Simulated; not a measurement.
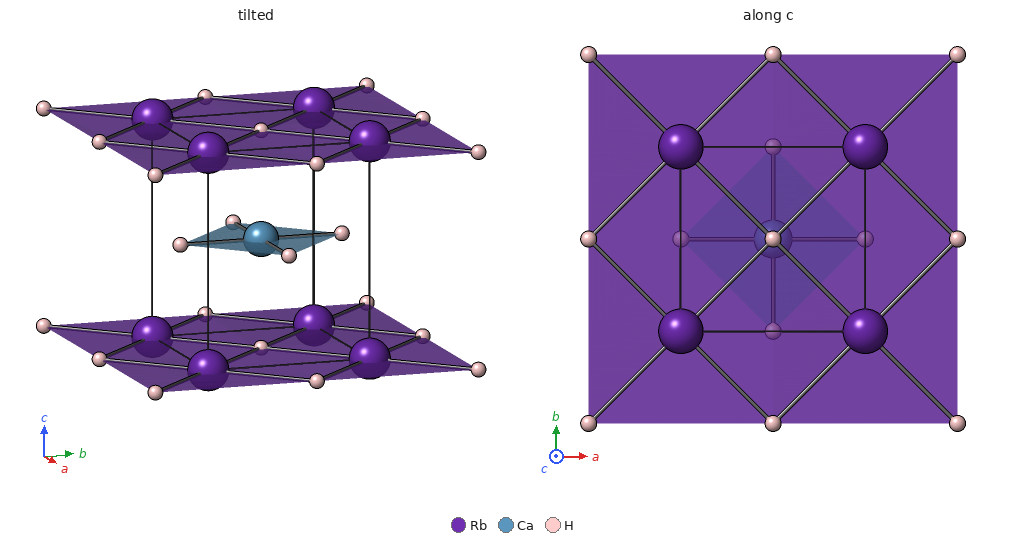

Structure drawing (polyhedral), viewed slightly off an axis and along the c axis. The conventional unit cell is outlined; an atom on or near a face, edge or corner is repeated at each equivalent position. Some atoms of the next cells are drawn as well. Cell: a = 4.166 Å, b = 4.166 Å, c = 5.416 Å, α = 90.00°, β = 90.00°, γ = 90.00°.

State composition, symmetry and coordination.

The structure is one of RbCaH₃. It belongs to space group P4/mmm (No. 123) and has a primitive tetragonal lattice. The cell has 5 atoms, namely 1 Rb, 1 Ca, 3 H. Numbers of contacts at bonding distance: Rb 4, Ca 4 and H 2 to 4 (mean 2.7).

It derives from a structure as deposited in the Crystallography Open Database. The cell was then strained or its atoms displaced on purpose. A calculation with the program used it as input.

The r2SCAN single point behind this (5 atoms in its input) needed 13 s on one thread of Arm Neoverse V1, with a peak memory of 0.53 GiB. The host was shared, so the time is rough. The program was a development build.
